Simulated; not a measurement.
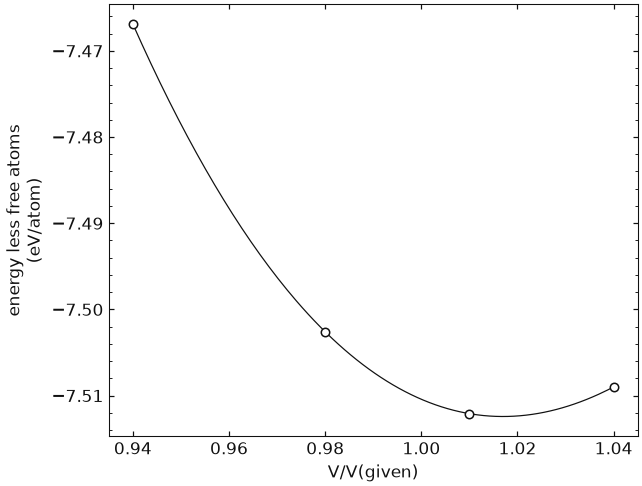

The plot gives the computed energy less free atoms against V/V(given) for SiC, space group P6_3mc (No. 186).

The given structure:
```yaml
crystal:
  lattice:
    - [3.07600, 0.00000, 0.00000]
    - [-1.53800, 2.66390, 0.00000]
    - [0.00000, 0.00000, 5.04800]
  atoms:
    - { symbol: Si, position: [0.33333, 0.66667, 0.00000] }
    - { symbol: Si, position: [0.66667, 0.33333, 0.50000] }
    - { symbol: C, position: [0.33333, 0.66667, 0.38500] }
    - { symbol: C, position: [0.66667, 0.33333, 0.88500] }
```

Method: periodic Kohn-Sham DFT of a crystal at fixed atoms, scaled to the stated factor times the given cell; pressure positive in compression, energy less spherical unpolarised free atoms. Level: PBE.

method all-electron LAPW; relativity scalar; k mesh 15×15×8; occupations Fermi–Dirac; smearing width 0.08 eV; basis error target 1 (meV/atom); nucleus Gaussian.

V(given) is 10.34 Å³/atom.

From this curve and the settings, what does the calculation give for the pressure at the same points?

The pressure falls from 19.5 GPa at V/V(given) 0.94 to −4.5 GPa at 1.04, and changes sign near 1.02.

```
V/V(given)  pressure (GPa)
      0.94            19.5
      0.98             8.5
      1.01             1.5
      1.04            -4.5
```

Limits of the calculation: the atomic fractions, and in a volume scan the shape, are frozen while scaling, which makes layered, chain and framework solids too stiff.

Time and hardware: 4 timed runs behind this (inputs of 4 atoms) needed 54 to 66 s of wall time each, on one thread of Intel Xeon Platinum 8488C (Sapphire Rapids). Launch command: `dft run input.yaml --threads 1 --pin off --max-ram 4096MiB --backend cpu --events-out ev --progress --plain --runs-dir out`. The hosts were shared, and the program was a development build.
